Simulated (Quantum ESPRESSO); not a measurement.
# Ce (Im-3m) in Quantum ESPRESSO: reference runs

Aim: a first look at Ce with PBEsol, on the cell as given and on a disturbed one.

Everything below comes from runs of Quantum ESPRESSO 7.5. Logs are shortened: lines on timing, memory, paths and dates and some standing lists are left out, and cuts for length are marked.

## Step 1: Starting point

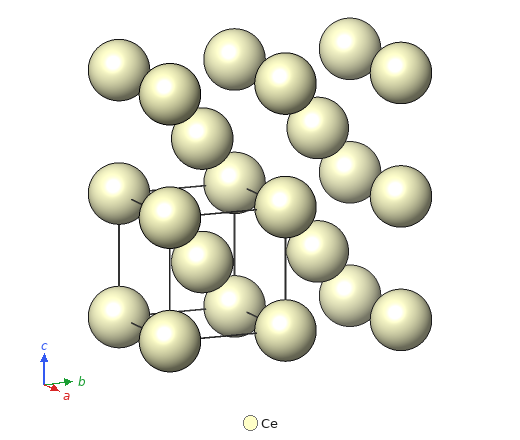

The structure, seen slightly off an axis (cerium light yellow).

This isn't the form of Ce at room conditions, which is fcc.

## Step 2: Single point, PBEsol, collinear spin, ferromagnetic start

Contents of pw.in:

```
&CONTROL
  calculation = 'scf'
  prefix = 'pwscf'
  outdir = './tmp'
  pseudo_dir = './pseudo'
  tprnfor = .true.
  tstress = .true.
  disk_io = 'low'
/
&SYSTEM
  ibrav = 0
  nat = 1
  ntyp = 1
  ecutwfc = 55
  ecutrho = 440
  nbnd = 15
  input_dft = 'pbesol'
  occupations = 'smearing'
  smearing = 'fd'
  degauss = 0.00367493
  nspin = 2
  starting_magnetization(1) = 0.0833
/
&ELECTRONS
  conv_thr = 2d-10
  electron_maxstep = 120
  mixing_beta = 0.3
/
ATOMIC_SPECIES
Ce   140.1160 Ce.paw.z_12.atompaw.wentzcovitch.v1.2.upf
CELL_PARAMETERS angstrom
  -1.9432985503    1.9432985503    1.9432985503
   1.9432985503   -1.9432985503    1.9432985503
   1.9432985503    1.9432985503   -1.9432985503
ATOMIC_POSITIONS crystal
Ce     0.0000000000    0.0000000000    0.0000000000
K_POINTS automatic
10 10 10 0 0 0
```

Contents of pp_density.in:

```
&INPUTPP
  prefix = 'pwscf'
  outdir = './tmp'
  filplot = 'density.dat'
  plot_num = 0
/
&PLOT
  nfile = 1
  filepp(1) = 'density.dat'
  iflag = 3
  output_format = 6
  fileout = 'density.cube'
/
```

Contents of pp_potential.in:

```
&INPUTPP
  prefix = 'pwscf'
  outdir = './tmp'
  filplot = 'potential.dat'
  plot_num = 11
/
&PLOT
  nfile = 1
  filepp(1) = 'potential.dat'
  iflag = 3
  output_format = 6
  fileout = 'potential.cube'
/
```

Contents of pp_spin.in:

```
&INPUTPP
  prefix = 'pwscf'
  outdir = './tmp'
  filplot = 'spin.dat'
  plot_num = 6
/
&PLOT
  nfile = 1
  filepp(1) = 'spin.dat'
  iflag = 3
  output_format = 6
  fileout = 'spin.cube'
/
```

Potentials or basis: SSSP 1.3 efficiency PBE.

Run with:

```bash
$ OMP_NUM_THREADS=1 mpirun -n 2 pw.x -nk 2 -in pw.in > pw.out
$ OMP_NUM_THREADS=1 mpirun -n 1 pp.x -in pp_density.in > pp_density.out
$ OMP_NUM_THREADS=1 mpirun -n 1 pp.x -in pp_potential.in > pp_potential.out
$ OMP_NUM_THREADS=1 mpirun -n 1 pp.x -in pp_spin.in > pp_spin.out
```

pw.out:

```text
This program is part of the open-source Quantum ESPRESSO suite
     for quantum simulation of materials; please cite
         "P. Giannozzi et al., J. Phys.:Condens. Matter 21 395502 (2009);
         "P. Giannozzi et al., J. Phys.:Condens. Matter 29 465901 (2017);
         "P. Giannozzi et al., J. Chem. Phys. 152 154105 (2020);
     in publications or presentations arising from this work. More details at

     file Ce.paw.z_12.atompaw.wentzcovitch.v1.2.upf: wavefunction(s)  6S 0P 5D 0D 4F 0F renormalized

     IMPORTANT: XC functional enforced from input :
     Exchange-correlation= PBESOL
                           (   1   4  10   8   0   0   0)
     Any further DFT definition will be discarded
     Please, verify this is what you really want

     Message from routine setup:
[... 7 lines left out ...]
     --------------------
     sticks:   dense  smooth     PW     G-vecs:    dense   smooth      PW
     Sum        1339     661    241                30885    10889    2347

     Using Slab Decomposition

     bravais-lattice index     =            0
     lattice parameter (alat)  =       6.3606  a.u.
     unit-cell volume          =     198.0958 (a.u.)^3
     number of atoms/cell      =            1
     number of atomic types    =            1
     number of electrons       =        12.00
     number of Kohn-Sham states=           15
     kinetic-energy cutoff     =      55.0000  Ry
     charge density cutoff     =     440.0000  Ry
     scf convergence threshold =      2.0E-10
     mixing beta               =       0.3000
     number of iterations used =            8  plain     mixing
     Exchange-correlation= PBESOL
                           (   1   4  10   8   0   0   0)

     celldm(1)=   6.360614  celldm(2)=   0.000000  celldm(3)=   0.000000
     celldm(4)=   0.000000  celldm(5)=   0.000000  celldm(6)=   0.000000

     crystal axes: (cart. coord. in units of alat)
               a(1) = (  -0.577350   0.577350   0.577350 )
               a(2) = (   0.577350  -0.577350   0.577350 )
               a(3) = (   0.577350   0.577350  -0.577350 )

     reciprocal axes: (cart. coord. in units 2 pi/alat)
               b(1) = ( -0.000000  0.866025  0.866025 )
               b(2) = (  0.866025 -0.000000  0.866025 )
               b(3) = (  0.866025  0.866025  0.000000 )

     PseudoPot. # 1 for Ce read from file:
     Ce.paw.z_12.atompaw.wentzcovitch.v1.2.upf
     Pseudo is Projector augmented-wave + core cor, Zval = 12.0
     Generated using ATOMPAW code
     Shape of augmentation charge: BESSEL
     Using radial grid of 1102 points,  8 beta functions with:
                l(1) =   0
                l(2) =   0
                l(3) =   1
                l(4) =   1
                l(5) =   2
                l(6) =   2
                l(7) =   3
                l(8) =   3
     Q(r) pseudized with 0 coefficients

     atomic species   valence    mass     pseudopotential
     Ce               12.00   140.11600     Ce( 1.00)

     Starting magnetic structure
     atomic species   magnetization
     Ce              0.083

     48 Sym. Ops., with inversion, found

   Cartesian axes

     site n.     atom                  positions (alat units)
         1        Ce     tau(   1) = (   0.0000000   0.0000000   0.0000000  )

     number of k points=    47  Fermi-Dirac smearing, width (Ry)=  0.0037
                       cart. coord. in units 2pi/alat
        k(    1) = (   0.0000000   0.0000000   0.0000000), wk =   0.0010000
        k(    2) = (   0.0866025   0.0866025   0.0000000), wk =   0.0120000
        k(    3) = (   0.1732051   0.1732051   0.0000000), wk =   0.0120000
        k(    4) = (   0.2598076   0.2598076   0.0000000), wk =   0.0120000
        k(    5) = (   0.3464102   0.3464102   0.0000000), wk =   0.0120000
        k(    6) = (  -0.4330127  -0.4330127   0.0000000), wk =   0.0060000
[... 39 lines left out ...]
        k(   46) = (  -0.8660254  -0.0866025  -0.0866025), wk =   0.0120000
        k(   47) = (  -0.8660254  -0.8660254  -0.8660254), wk =   0.0010000

     Dense  grid:    30885 G-vectors     FFT dimensions: (  45,  45,  45)

     Smooth grid:    10889 G-vectors     FFT dimensions: (  32,  32,  32)

     Generating pointlists ...
     new r_m :   0.4125 (alat units)  2.6238 (a.u.) for type    1

     Initial potential from superposition of free atoms

     starting charge      11.9930, renormalised to      12.0000
     Starting wfcs are   32 randomized atomic wfcs
     Checking if some PAW data can be deallocated...

     Self-consistent Calculation

     iteration #  1     ecut=    55.00 Ry     beta= 0.30
     Davidson diagonalization with overlap
     ethr =  1.00E-02,  avg # of iterations =  1.6

     Threshold (ethr) on eigenvalues was too large:
     Diagonalizing with lowered threshold

     Davidson diagonalization with overlap
     ethr =  6.70E-04,  avg # of iterations =  1.3

     total energy              =    -475.36370364 Ry
     estimated scf accuracy    <       0.08616446 Ry
[... 34 lines left out ...]
     iteration #  5     ecut=    55.00 Ry     beta= 0.30
     Davidson diagonalization with overlap
     ethr =  2.20E-06,  avg # of iterations =  4.5

     negative rho (up, down):  0.000E+00 5.994E-07

     total energy              =    -475.37805917 Ry
     estimated scf accuracy    <       0.00009003 Ry

     total magnetization       =     0.99 Bohr mag/cell
     absolute magnetization    =     0.99 Bohr mag/cell
[... 171 lines left out ...]
     iteration # 23     ecut=    55.00 Ry     beta= 0.30
     Davidson diagonalization with overlap
     ethr =  3.78E-12,  avg # of iterations =  5.7

     Magnetic moment per site  (integrated on atomic sphere of radius R)
     atom   1 (R=0.412)  charge= 10.1136  magn=  0.6588

     End of self-consistent calculation

 ------ SPIN UP ------------

          k = 0.0000 0.0000 0.0000 (  1409 PWs)   bands (ev):

   -20.7144  -2.2262  -2.2262  -2.2262  10.8479  14.0392  14.0392  14.0392
    14.8255  14.8255  14.8255  15.0434  15.6899  15.6899  15.6899
[... 228 lines left out ...]
   -20.0644  -3.6857  -3.6857  -3.6857  11.5710  11.5710  14.2228  14.4667
    14.4667  14.4667  14.8188  14.8188  14.8188  21.5228  21.5228

 ------ SPIN DOWN ----------

          k = 0.0000 0.0000 0.0000 (  1409 PWs)   bands (ev):

   -20.4095  -1.9528  -1.9528  -1.9528  11.1294  14.4677  14.4677  14.4677
    15.1389  15.1389  15.1389  15.3549  15.9738  15.9738  15.9738
[... 228 lines left out ...]
   -19.7569  -3.4100  -3.4100  -3.4100  11.7970  11.7970  14.5317  14.7718
    14.7718  14.7718  15.2689  15.2689  15.2689  21.7977  21.7977

     the Fermi energy is    14.0736 ev

!    total energy              =    -475.37814174 Ry
     total all-electron energy =      -475.378142 Ry
     estimated scf accuracy    <          1.6E-10 Ry
     smearing contrib. (-TS)   =      -0.00331759 Ry
     internal energy E=F+TS    =    -475.37482415 Ry

     The total energy is F=E-TS. E is the sum of the following terms:
     one-electron contribution =      -1.06229461 Ry
     hartree contribution      =       9.05229125 Ry
     xc contribution           =     -13.70584169 Ry
     ewald contribution        =     -71.35164963 Ry
     one-center paw contrib.   =    -398.30732948 Ry

     total magnetization       =     0.79 Bohr mag/cell
     absolute magnetization    =     0.79 Bohr mag/cell

     convergence has been achieved in  23 iterations

     Forces acting on atoms (cartesian axes, Ry/au):

     atom    1 type  1   force =     0.00000000    0.00000000    0.00000000

     Total force =     0.000000     Total SCF correction =     0.000000

     Computing stress (Cartesian axis) and pressure

          total   stress  (Ry/bohr**3)                   (kbar)     P=      -43.36
  -0.00029474  -0.00000000  -0.00000000          -43.36       -0.00       -0.00
  -0.00000000  -0.00029474  -0.00000000           -0.00      -43.36       -0.00
  -0.00000000  -0.00000000  -0.00029474           -0.00       -0.00      -43.36

=------------------------------------------------------------------------------=
   JOB DONE.
=------------------------------------------------------------------------------=
```

pp_density.out:

```text
This program is part of the open-source Quantum ESPRESSO suite
     for quantum simulation of materials; please cite
         "P. Giannozzi et al., J. Phys.:Condens. Matter 21 395502 (2009);
         "P. Giannozzi et al., J. Phys.:Condens. Matter 29 465901 (2017);
         "P. Giannozzi et al., J. Chem. Phys. 152 154105 (2020);
     in publications or presentations arising from this work. More details at

     file Ce.paw.z_12.atompaw.wentzcovitch.v1.2.upf: wavefunction(s)  6S 0P 5D 0D 4F 0F renormalized

     IMPORTANT: XC functional enforced from input :
     Exchange-correlation= PBESOL
                           (   1   4  10   8   0   0   0)
     Any further DFT definition will be discarded
     Please, verify this is what you really want

     G-vector sticks info
     --------------------
     sticks:   dense  smooth     PW     G-vecs:    dense   smooth      PW
     Sum        1339     661    241                30885    10889    2347

     Using Slab Decomposition

     Calling punch_plot, plot_num =   0
     Writing data to file  density.dat
     Reading data from file  density.dat

     Writing data to be plotted to file density.cube
     Plot Type: 3D                     Output format: Gaussian cube

=------------------------------------------------------------------------------=
   JOB DONE.
=------------------------------------------------------------------------------=
```

pp_potential.out:

```text
This program is part of the open-source Quantum ESPRESSO suite
     for quantum simulation of materials; please cite
         "P. Giannozzi et al., J. Phys.:Condens. Matter 21 395502 (2009);
         "P. Giannozzi et al., J. Phys.:Condens. Matter 29 465901 (2017);
         "P. Giannozzi et al., J. Chem. Phys. 152 154105 (2020);
     in publications or presentations arising from this work. More details at

     file Ce.paw.z_12.atompaw.wentzcovitch.v1.2.upf: wavefunction(s)  6S 0P 5D 0D 4F 0F renormalized

     IMPORTANT: XC functional enforced from input :
     Exchange-correlation= PBESOL
                           (   1   4  10   8   0   0   0)
     Any further DFT definition will be discarded
     Please, verify this is what you really want

     G-vector sticks info
     --------------------
     sticks:   dense  smooth     PW     G-vecs:    dense   smooth      PW
     Sum        1339     661    241                30885    10889    2347

     Using Slab Decomposition

     Calling punch_plot, plot_num =  11
     Writing data to file  potential.dat
     Reading data from file  potential.dat

     Writing data to be plotted to file potential.cube
     Plot Type: 3D                     Output format: Gaussian cube

=------------------------------------------------------------------------------=
   JOB DONE.
=------------------------------------------------------------------------------=
```

Run time: 69 s. Hardware: 2 MPI ranks of Arm Neoverse V1, shared host; peak memory 0.42 GiB.

Results:

| Quantity | Value |
| --- | --- |
| Free energy | -6467.8491 eV |
| Pressure | -4.3 GPa |
| Band gap on the k mesh | none (metal or under the smearing width) |
| Net moment | 0.79 μB per cell |
| Absolute moment | 0.79 μB per cell |
| Site moments | Ce +0.66 μB |
| Valence electrons inside the program's atomic spheres | Ce 10.11 |

Levels at points of the mesh, in eV from the Fermi level:
Spin up:
```
              k point  band 3  band 4  band 5  band 6  band 7  band 8  band 9  band 10
   (0.00, 0.00, 0.00)  -16.30  -16.30   -3.23   -0.03   -0.03   -0.03    0.75     0.75
  (0.00, 0.00, -0.50)  -16.98  -16.34   -2.20   -0.47    0.03    0.23    0.38     0.55
(-0.50, -0.50, -0.50)  -17.76  -17.76   -2.50   -2.50    0.15    0.39    0.39     0.39
```
Spin down:
| k point | band 2 | band 3 | band 4 | band 5 | band 6 | band 7 | band 8 | band 9 | band 10 | band 11 |
| --- | --- | --- | --- | --- | --- | --- | --- | --- | --- | --- |
| (0.00, 0.00, 0.00) | -16.03 | -16.03 | -16.03 | -2.94 | 0.39 | 0.39 | 0.39 | 1.07 | 1.07 | 1.07 |
| (0.00, 0.00, -0.50) | -18.21 | -16.70 | -16.07 | -1.94 | -0.18 | 0.41 | 0.57 | 0.69 | 1.00 | 1.05 |
| (-0.50, -0.50, -0.50) | -17.48 | -17.48 | -17.48 | -2.28 | -2.28 | 0.46 | 0.70 | 0.70 | 0.70 | 1.20 |

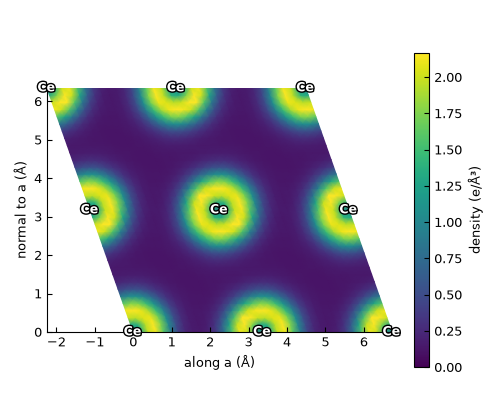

Electron density as the program wrote it (valence pseudo-density) in the ac plane at y = 0.000 (fractional), which holds Ce.

Caveat: the potentials were made for another functional, which shifts forces and pressure; the magnetic or orbital state may not be the lowest; spin-orbit coupling is left out, which moves the levels of the heavy elements. The state reached can hang on the start; a lower one may exist.

[end of part 1 of 2]
